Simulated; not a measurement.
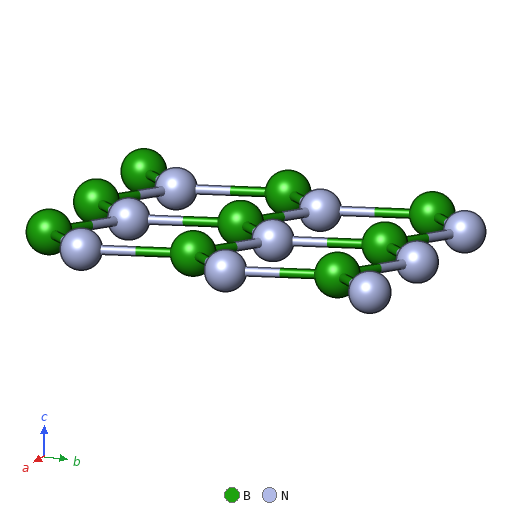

System: BN (a slab or sheet, periodic in two directions). The picture shows the slab (repeated in the plane, vacuum cut away).

Starting cell:
```yaml
crystal:
  lattice:
    - [2.50880, 0.00140, 0.00000]
    - [1.25310, 2.17340, 0.00000]
    - [0.00000, 0.00000, 26.00000]
  atoms:
    - { symbol: B, position: [0.50000, 0.50000, 0.50000] }
    - { symbol: N, position: [0.83333, 0.83333, 0.50000] }
```

How it was computed, with an electronic-structure code: a free-standing sheet under strain in its plane, atoms relaxed at each strain, energy counts from the given unstrained cell, the sheet is isolated along c, plane waves with PAW datasets, Γ-centred k mesh. Level: PBE with D3(BJ), no spin polarisation.

wave cutoff 420 eV; k mesh 10×10×1; occupations Gaussian; smearing width 0.02 eV; boundary isolated; strain kind along x.

What does the calculation give for the energy change against strain? The strain takes the values −2, 0, 2, 5 %.

The energy rises on both sides of the starting structure, which is therefore the lowest of these points. The energy change is 21 meV/cell at strain −2 % and 113 meV/cell at 5 %; the lowest computed point is at strain 0 % (0 meV/cell), and no other minimum shows among the points.

```csv
strain (%),energy change (meV/cell)
-2,21
0,0
2,19
5,113
```

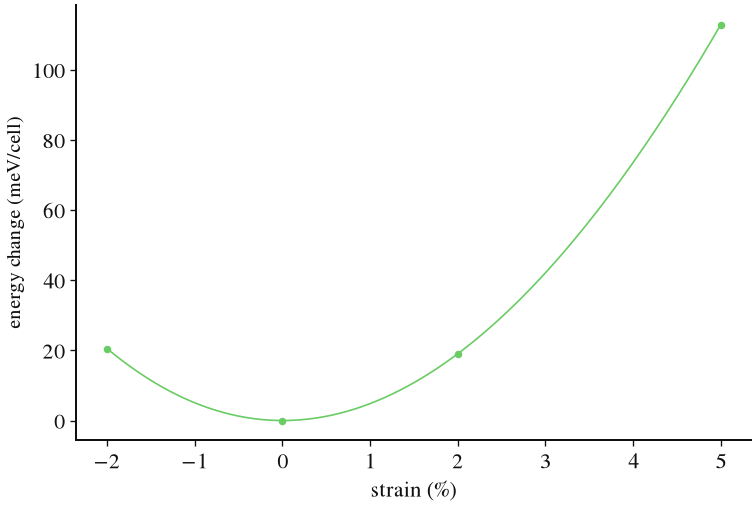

Note: gap smaller between mesh points; xc potential rough in thin density.

Wall time of the runs with 2 atoms in the input: PBE+D3(BJ) cell relaxation, 23 s; PBE+D3(BJ) relaxation (3 runs), 33 to 41 s each. They ran on one thread (processor not recorded). Launch command: `dft run input.yaml --threads 1 --pin off --max-ram 3072MiB --backend cpu --events-out ev --progress --plain --runs-dir out`. Each time covers all that its run computed. The program was a development build.
